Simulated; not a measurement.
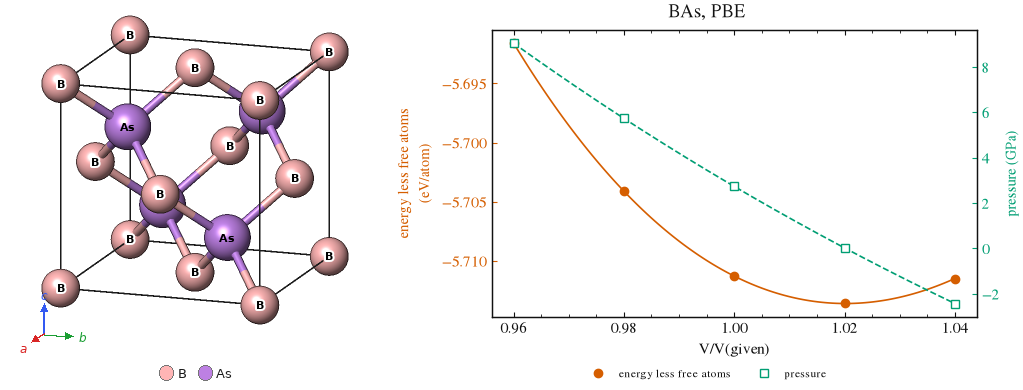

How it was computed, with an electronic-structure code: periodic Kohn-Sham DFT of a crystal at fixed atoms, scaled to the stated factor times the given cell; pressure positive in compression, energy less spherical unpolarised free atoms. Level: PBE.

```csv
setting,value
method,all-electron LAPW
relativity,scalar
k mesh,15×15×15
occupations,Fermi–Dirac
smearing width,0.03 eV
basis error target,0.25 (meV/atom)
nucleus,Gaussian
```

The given structure:
```cif
data_structure
_symmetry_space_group_name_H-M 'P 1'
_symmetry_Int_Tables_number 1
_cell_length_a 3.3778
_cell_length_b 3.3778
_cell_length_c 3.3778
_cell_angle_alpha 60.000
_cell_angle_beta 60.000
_cell_angle_gamma 60.000
_cell_volume 27.25
loop_
_atom_site_label
_atom_site_type_symbol
_atom_site_fract_x
_atom_site_fract_y
_atom_site_fract_z
_atom_site_occupancy
B1 B 0.00000 0.00000 0.00000 1
As1 As 0.75000 0.75000 0.75000 1
```

Figure. Energy less free atoms and pressure against V/V(given) for BAs, space group F-43m (No. 216). The conventional cell is drawn beside the plot.

V(given) is 13.63 Å³/atom.

A third-order Birch–Murnaghan fit gives V0 = 13.90 Å³/atom, B0 = 133 GPa and B′ = 3.7. The energy less free atoms is −5.6916 eV/atom at V/V(given) 0.96 and −5.7115 eV/atom at 1.04; the lowest computed point is at V/V(given) 1.02 (−5.7136 eV/atom), and no other minimum shows. The pressure falls from 9.0 GPa at V/V(given) 0.96 to −2.4 GPa at 1.04, and changes sign near 1.02.

Input of one of the runs behind the figure:
```
crystal:
  lattice:
    - [0.0, 2.3885, 2.3885]
    - [2.3885, 0.0, 2.3885]
    - [2.3885, 2.3885, 0.0]
  atoms:
    - { symbol: B, position: [0.0, 0.0, 0.0] }
    - { symbol: As, position: [0.75, 0.75, 0.75] }
kpoints:
  mp_grid: { grid: [15, 15, 15] }
  band_path:
    path:
      - [0.0, 0.0, 0.0]
      - [-0.5, -0.5, 0.0]
      - [-0.375, -0.375, 0.25]
      - [-0.375, 0.0, 0.375]
      - [0.0, 0.0, 0.0]
      - [0.0, 0.0, 0.5]
      - [-0.5, -0.25, 0.25]
      - [-0.5, -0.5, 0.0]
    npoints: 8
scf:
  occupations: { method: fermi_dirac, width: 0.03 }
hamiltonian:
  xc: pbe
  pseudopotentials: { kind: all_electron, lapw: { basis_error: 0.00025 } }
output:
  forces: true
  stress: true
  eigenvalues: true
  populations: true
  dos: { projected: true, de: 0.2, e_range: [-14, 8] }
```

Cost: 5 timed runs behind this (inputs of 2 atoms) took 24 to 37 s of wall time each (median 24 s), on one thread of Intel Xeon Platinum 8488C (Sapphire Rapids), where recorded. Some hosts were shared, so the times are rough. The program was a development build.
